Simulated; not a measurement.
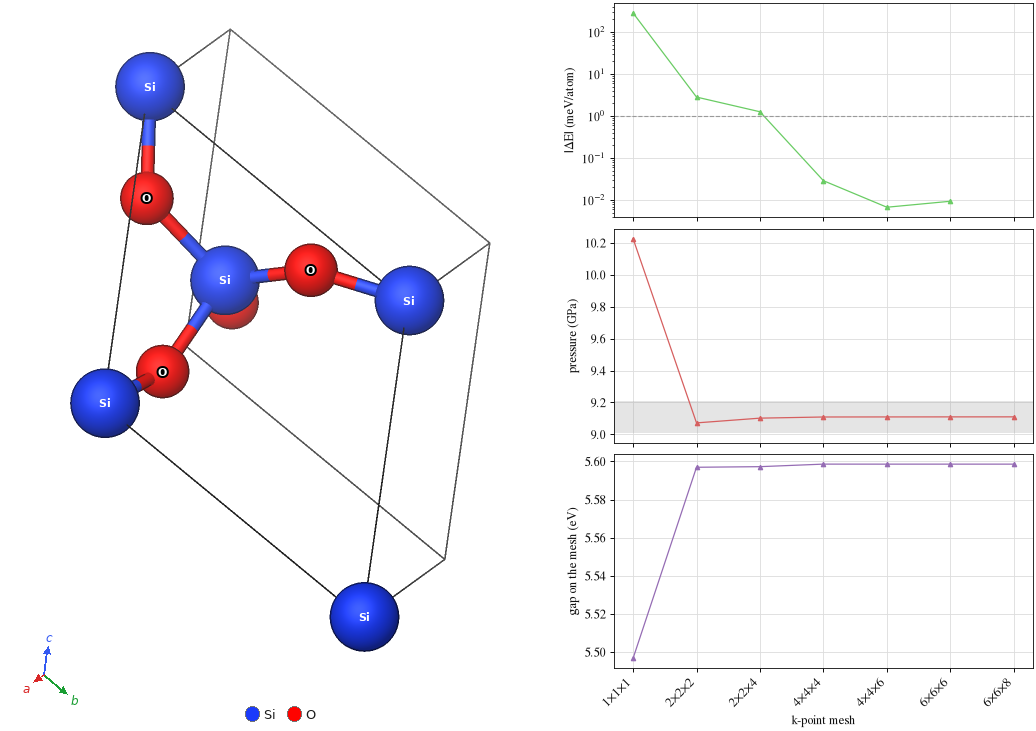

Beside the plot: the structure.

Scan of the k-point mesh.
SiO2 (P1, 6 atoms in the cell); DFT PBEsol, scalar-relativistic, plane waves, PAW; cutoff 420 eV, Gaussian smearing of 0.02 eV.
ΔE is the free energy less its value at the densest setting, 6×6×8.
Dashed lines or grey bands mark the tolerance: 1 meV/atom and 0.1 GPa.
The atoms sit off their equilibrium sites.

From which setting is the free energy converged to 1 meV/atom?

Answer. The free energy is within 1 meV/atom of the densest setting's value from 4×4×4 on. It is off by 290 meV/atom at 1×1×1, 2.8 meV/atom at 2×2×2 and 1.3 meV/atom at 2×2×4 (always above it). The system has a gap, so the error falls steeply with the mesh.

How does the pressure behave (tolerance 0.1 GPa)?

Answer. The pressure is within 0.1 GPa of the densest setting's value from 2×2×2 on. It is 10.23 GPa at 1×1×1 and 9.11 GPa at 6×6×8.

How does the gap on the mesh behave (tolerance 0.02 eV)?

Answer. The gap on the mesh is within 0.02 eV of the densest setting's value from 2×2×2 on. It is 5.50 eV at 1×1×1 and 5.60 eV at 6×6×8.

Time and hardware: 7 timed runs behind this (PBEsol single point; inputs of 6 atoms) took 0.84 to 36 s of wall time each (median 8.2 s), on one thread of Arm Neoverse V1. Launch command: `dft run input.yaml --threads 1 --pin off --max-ram 2560MiB --backend cpu --events-out ev --progress --plain --runs-dir out`. The hosts were shared, and the program was a development build.
